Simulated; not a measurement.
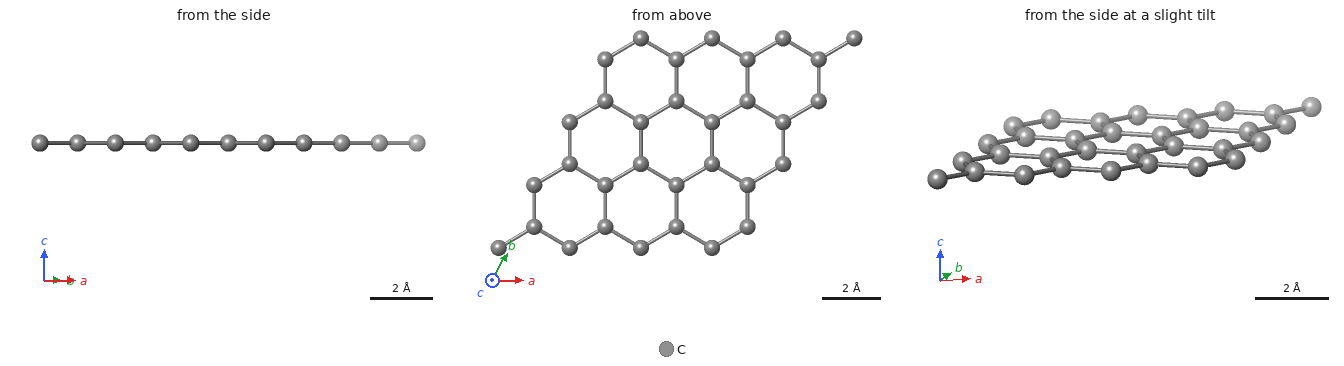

A ball-and-stick picture of a periodic sheet, seen from the side, from above and from the side at a slight tilt. The surface normal points up in side views; the vacuum is left out. 4×4 cells are drawn in the plane, with atoms at the edges repeated.

The cell holds 2 C.

### What is the thickness of the slab?

About 0.0 Å from the lowest to the highest atom.

### How are the atoms bonded?

The coordination shell of C holds three C in a trigonal planar arrangement at about 1.4 Å. The contacts within bonding distance build C layers parallel to the surface.

It goes back to a structure based on an entry of the Materials Project, from which a slab or single sheet was cut. The cell was then strained or its atoms displaced on purpose. The atoms were relaxed in a fixed cell with the program, DFT PBE+D3(BJ), scalar-relativistic, plane waves, PAW.

Timing: the PBE+D3(BJ) relaxation behind this (2 atoms in its input) needed 30 s of wall time on one thread (processor not recorded). The program was a development build.
